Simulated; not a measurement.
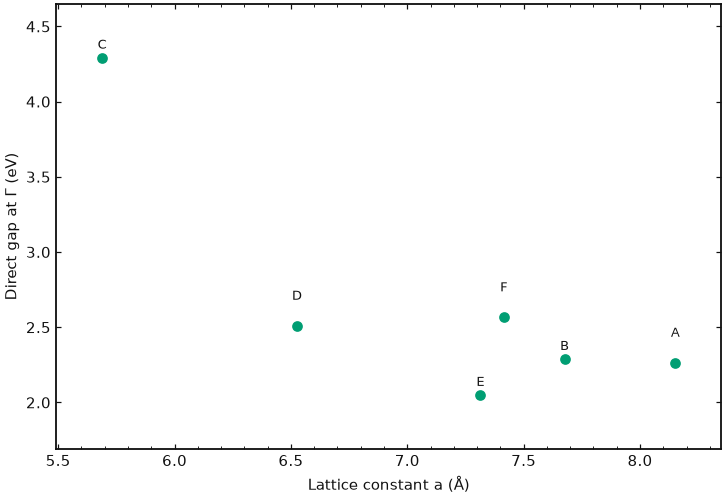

Direct gap at Γ, for six antifluorite-type crystals against the lattice constant, each in its database cell. All by the program with PBE, without spin-orbit coupling, no moments; potentials: built-in PAW; built-in PAW set.

Which letter is which compound? They are K$_{2}$Se, Na$_{2}$S, Na$_{2}$Te, Li$_{2}$S, K$_{2}$S and K$_{2}$Te.

A is K$_{2}$Te; B is K$_{2}$Se; C is Li$_{2}$S; D is Na$_{2}$S; E is Na$_{2}$Te; F is K$_{2}$S.

Does the value at Γ follow the lattice constant?

Loosely: it tends to fall by about 0.8 eV per Å (correlation −0.83). That rests on Li$_{2}$S alone: without it the correlation is −0.39. More than one element changes from compound to compound, so size isn't the only cause. The lowest value is 2.05 eV (Na$_{2}$Te) and the highest 4.29 eV (Li$_{2}$S).

| compound | a (Å) | k mesh | Γ (eV) | smallest gap found (eV) |
| --- | --- | --- | --- | --- |
| Li$_{2}$S | 5.689 | 8×8×8 | 4.29 | 3.39 |
| Na$_{2}$S | 6.526 | 8×8×8 | 2.51 | 2.51 |
| Na$_{2}$Te | 7.314 | 6×6×6 | 2.05 | 2.05 |
| K$_{2}$S | 7.414 | 6×6×6 | 2.57 | 2.37 |
| K$_{2}$Se | 7.676 | 6×6×6 | 2.29 | 2.15 |
| K$_{2}$Te | 8.152 | 6×6×6 | 2.26 | 2.21 |

LDA, GGA and most meta-GGA functionals understate gaps. Spin-orbit coupling is left out, which matters for Te and Se. K$_{2}$S: the cell is a database's computed one. The cells aren't all at rest for this functional, so they lie at different pressures. In Li$_{2}$S, K$_{2}$S, K$_{2}$Se and K$_{2}$Te the smallest gap is indirect or lies off these points.

Time and hardware: 6 timed runs behind this (inputs of 3 atoms) took 0.53 s to 16 min of wall time each (median 1.2 s), on 1 to 2 threads of various AMD EPYC, Arm Neoverse and Intel Xeon processors (where recorded). Some hosts were shared, so the times are rough. The program was a development build.
